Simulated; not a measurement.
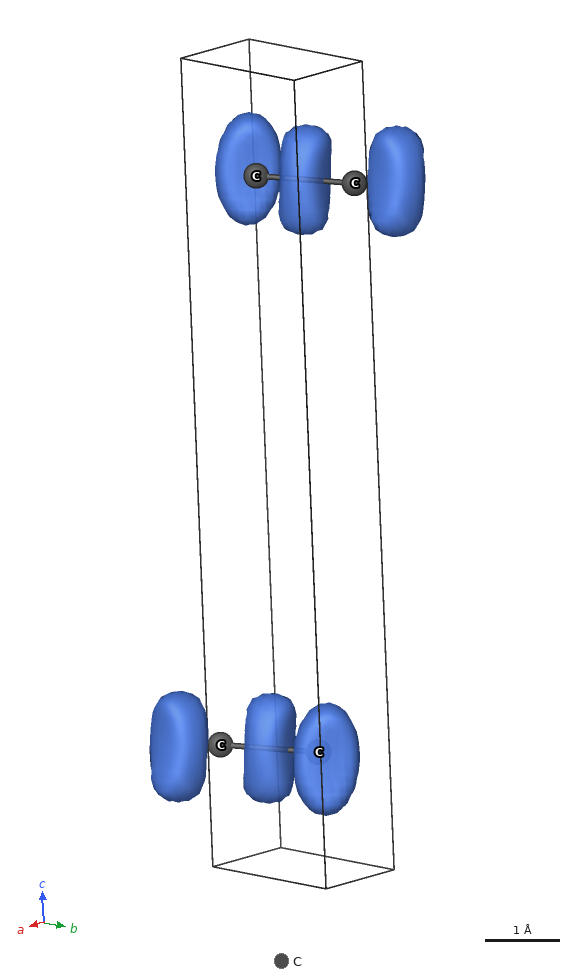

Figure. C. Isosurface of the electron localisation function at 0.75 (blue), seen slightly off an axis. Only the valence region is drawn (cores and ρ < 0.01 e/Å³ removed). Sticks mark near contacts.

Space group P-1; changed on purpose from its base cell (equal xy, yz and zx shear strains of +2 %, PAW files); not relaxed (largest force 0.3 eV/Å).

Theory: DFT, PBEsol, PAW with the program's default frozen-core files, scalar-relativistic.

Core electrons are frozen (PAW), and the valence fields are smoothed inside the atomic spheres.

Identify the bonds, lone pairs and shells in this picture.

At this value the surface marks out six regions between bonded C–C atoms (shared pairs), counted in one cell of 4 atoms. Regions shared between cells count once.

Values along some short contacts:
C–C (1.41 Å): the ELF peaks at about 0.95 between the atoms; a covalent bond.

The run behind this (4 atoms in its input) took 91 s of wall time on one thread of Arm Neoverse V2, with a peak memory of 1.2 GiB. The host was shared, and the program was a development build.
